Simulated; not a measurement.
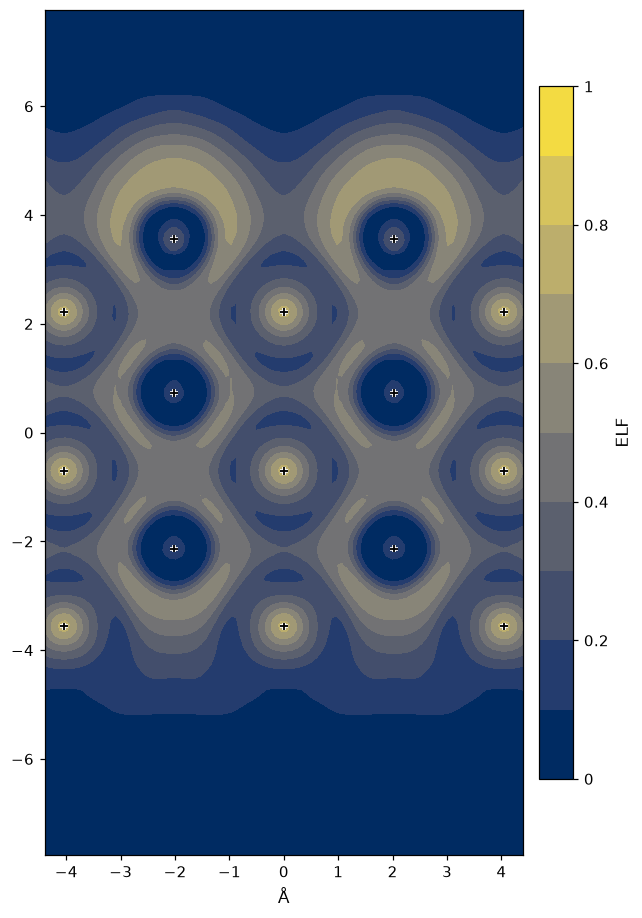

The electron localisation function on a plane through atoms (crosses mark nuclei in the plane).

Theory: DFT PBEsol, scalar-relativistic, plane waves, PAW.

Candidates:
A. SbPt, a = 4.30 Å, b = 4.30 Å, c = 5.37 Å, α = 90.00°, β = 90.00°, γ = 120.00°. Space group P6₃/mmc; changed on purpose from its base cell (biaxial strain in the a-b plane, c and atoms relaxed: +3.0 %); computed pressure about −4 GPa in this cell.
B. AlNi (slab), a = 2.86 Å, b = 2.86 Å, c = 24.16 Å, α = 90.00°, β = 90.00°, γ = 90.00°. Relaxed with some atoms held in place (force components of up to 1.0 eV/Å remain on those); computed without spin polarisation.
C. InP (slab), a = 3.86 Å, b = 3.86 Å, c = 24.88 Å, α = 90.00°, β = 90.00°, γ = 120.00°. Relaxed with some atoms held in place (force components of up to 0.8 eV/Å remain on those).

### Which system is this?

Candidate B: AlNi on the (110) plane of the calculation cell, a cut from vacuum to vacuum, which holds Ni and Al. Al–Ni (2.43 Å): the ELF is about 0.40 at the midpoint. Al–Al (2.83 Å): the ELF is about 0.45 at the midpoint.

Wall times: PBEsol relaxation (2 runs, 6 atoms), 45 to 55 s each on 2 threads; PBEsol cell relaxation (4 atoms), 57 s on one thread. They ran on various Arm Neoverse and Intel Xeon processors. This isn't a like-for-like benchmark. The hosts were shared with other jobs. The program was a development build.
